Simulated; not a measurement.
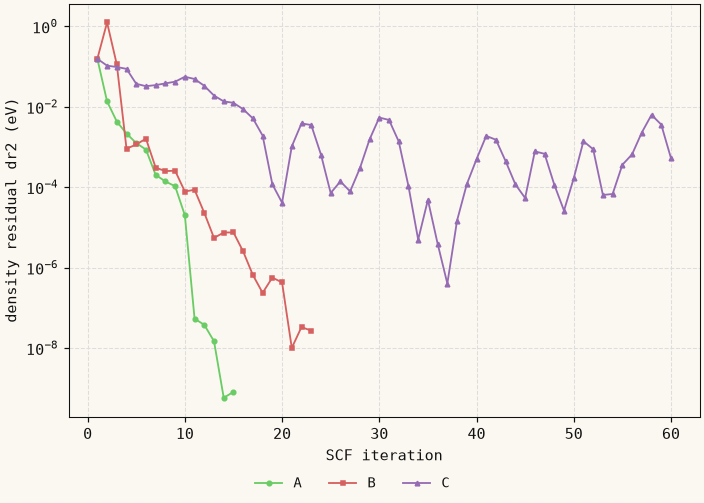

Several SCF runs on one cell, each with SCF settings of its own.
Co (Fm-3m, 1 atom in the cell); DFT, r2SCAN, PAW, plane waves, scalar-relativistic; cutoff 500 eV, 13×13×13 k-mesh, Fermi–Dirac smearing of 0.1 eV, collinear spins.

A: default SCF settings
B: Broyden, beta 0.9, history 3, no preconditioner
C: linear mixing, beta 0.7, Kerker

Question: How did each run end?

Answer: Run A converged in 15 iterations. Run B converged in 23 iterations. Run C stopped unconverged after 60 (irregular wandering).

Question: Which setting needs the fewest iterations here?

Answer: Run A (default SCF settings), with 15 against 23 for the next.

The converged runs agree in energy within 1 meV per atom.

Run times: 3 timed runs behind this (1 unconverged or failed) lasted 4 to 14 s of wall time each, on 2 threads of Arm Neoverse V1. The hosts were shared, and the program was a development build.
